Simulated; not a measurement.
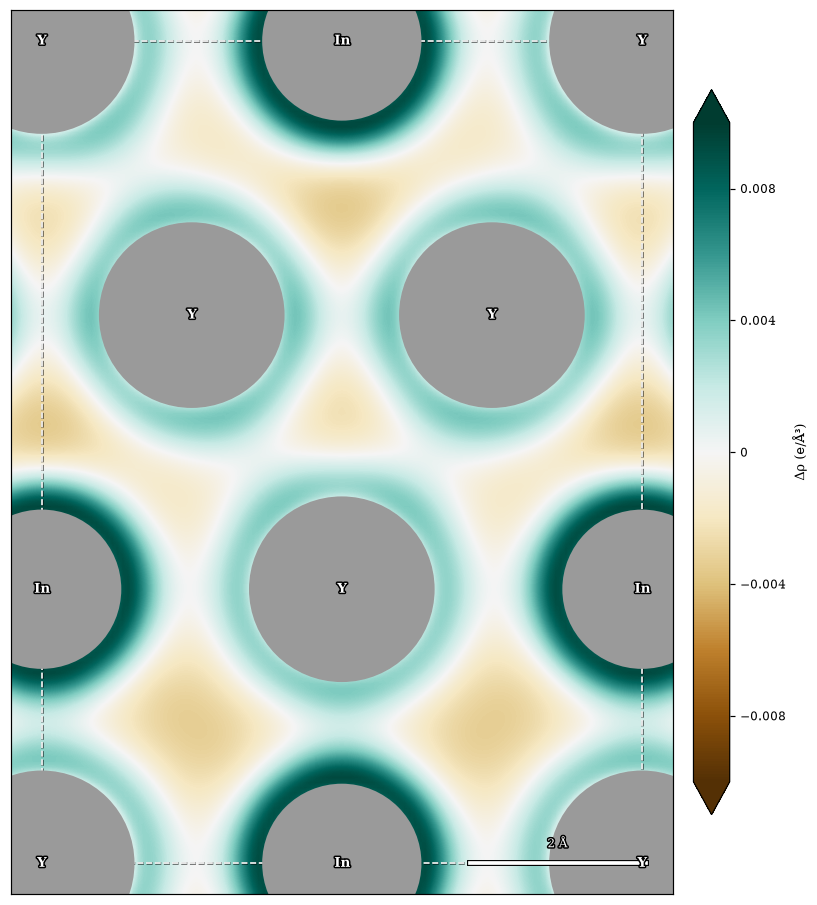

Y₂In: difference of two self-consistent densities at the same geometry, ρ(LDA) − ρ(PBE), on the (110) plane of the conventional cell. Grey discs cover the cores, where the PAW densities can't be compared. Cores are masked to 1.0 Å (Y) and 0.9 Å (In).

Space group P6_3/mmc.

Both runs: unnamed code, scalar-relativistic, plane waves and PAW, same cutoff, k-points and PAW files (made with PBE).

What differs between the two levels of theory?

Against PBE, and outside the masked cores, the largest gain lies at the edge of the masked core of In, and the largest loss, 0.003 e/Å³, lies 1.9 Å from an indium nucleus and 2.1 Å from an yttrium one.
Bader charges are Y +0.97 to +1.14 and In −2.11 e with PBE and Y +0.88 to +1.06 and In −1.94 e with LDA. Among metals such charges hang on how the charge between the atoms is shared out.
At this volume the pressure is 1 GPa with PBE and −4 GPa with LDA.

Run times: of two timed runs behind this (inputs of 6 atoms), the shorter took 51 s of wall time and the longer 56 s, on 2 threads of Arm Neoverse N1. The hosts were shared with other jobs. The program was a development build.
